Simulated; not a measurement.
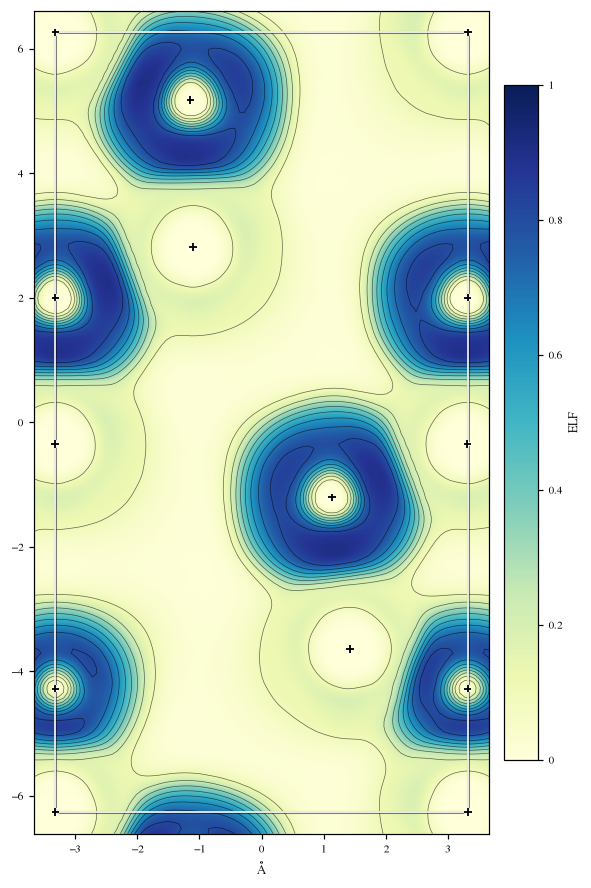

The ELF on a plane through atoms (crosses mark nuclei in the plane).

Method: DFT, r2SCAN, plane-wave PAW, default files, scalar-relativistic.

Candidates:
A. P, a = 3.30 Å, b = 10.93 Å, c = 4.54 Å, α = 90.00°, β = 90.00°, γ = 90.00°. Space group Cmce; a structure from a database of computed crystals, not necessarily the ambient phase.
B. Zn12S11N (cell with a defect), a = 6.62 Å, b = 6.62 Å, c = 12.52 Å, α = 90.00°, β = 90.00°, γ = 120.00°. Computed pressure about −4 GPa in this cell; spin-polarised.
C. MnHg, a = 3.31 Å, b = 3.31 Å, c = 3.31 Å, α = 90.00°, β = 90.00°, γ = 90.00°. Space group Pm-3m; spin-polarised.

Question: Which system is this?

Answer: Candidate B: Zn12S11N on the (100) plane of the calculation cell, which holds Zn, N and S. Zn–N (1.98 Å): the ELF peaks at about 0.85 in the valence shell of N, 0.6 Å from its nucleus, and is about 0.40 at the midpoint. Zn–S (2.35 Å): the ELF peaks at about 0.90 in the valence shell of S, 0.9 Å from its nucleus, and is about 0.55 at the midpoint.

Time and hardware: 3 timed runs behind this (inputs of 2 to 24 atoms) took 53 s to 3.9 min of wall time each, on 1 to 4 threads of Arm Neoverse N1 or Arm Neoverse V1. The hosts were shared, so the times are rough. The program was a development build.
